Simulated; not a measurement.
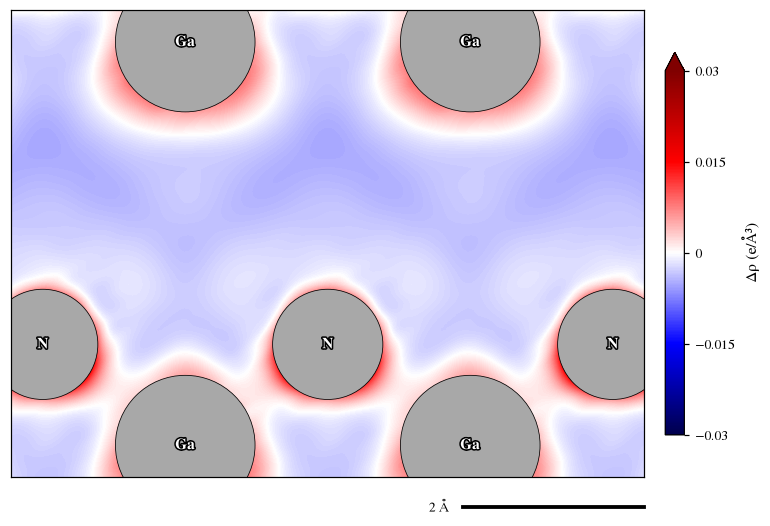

GaN. Difference of the valence pseudo-densities of two functionals at the same geometry, on the (011̄) plane of the calculation cell: BLYP less BPBE.

Both computed with an electronic-structure code (plane waves, PAW), on the same k-point mesh. Grey discs cover the atomic cores.

> Where does the change of functional move the electrons?

Against BPBE, BLYP gives less density in the space between the atoms (−0.003 e/Å³ on average).

Of two timed runs behind this (inputs of 2 atoms), the shorter took 0.94 s of wall time and the longer 1.3 s, on 2 threads of Intel Xeon Platinum 8375C (Ice Lake). The hosts were shared with other jobs. The program was a development build.
